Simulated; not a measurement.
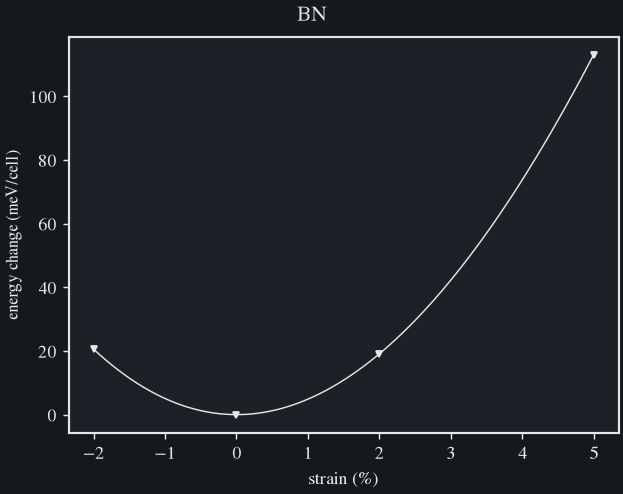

The plot gives the computed energy change against strain for BN (a slab or sheet, periodic in two directions).

The given structure:
```xyz
2
Lattice="2.5088 0.0000 0.0000 -1.2544 2.1727 0.0000 0.0000 0.0000 26.0000" Properties=species:S:1:pos:R:3 pbc="T T T"
B     0.0000    0.0000   13.0000
N     1.2544    0.7242   13.0000
```

Calculation: a free-standing sheet under strain in its plane, atoms relaxed at each strain, energy counts from the given unstrained cell, the sheet is isolated along c, plane waves with PAW datasets, Γ-centred k mesh. Level: PBE with D3(BJ), no spin polarisation.

wave cutoff 420 eV; k mesh 12×12×1; occupations Gaussian; smearing width 0.02 eV; boundary isolated; strain kind along x.

Give the values behind the plot as a table.

| strain (%) | energy change (meV/cell) |
| --- | --- |
| −2 | 21 |
| 0 | 0 |
| 2 | 19 |
| 5 | 113 |

Keep in mind: xc potential rough in thin density.

Wall times with 2 atoms in the input: PBE+D3(BJ) cell relaxation, 12 s; PBE+D3(BJ) relaxation (3 runs), 21 to 25 s each. They ran on one thread (processor not recorded). Each time covers all that its run computed. The program was a development build.
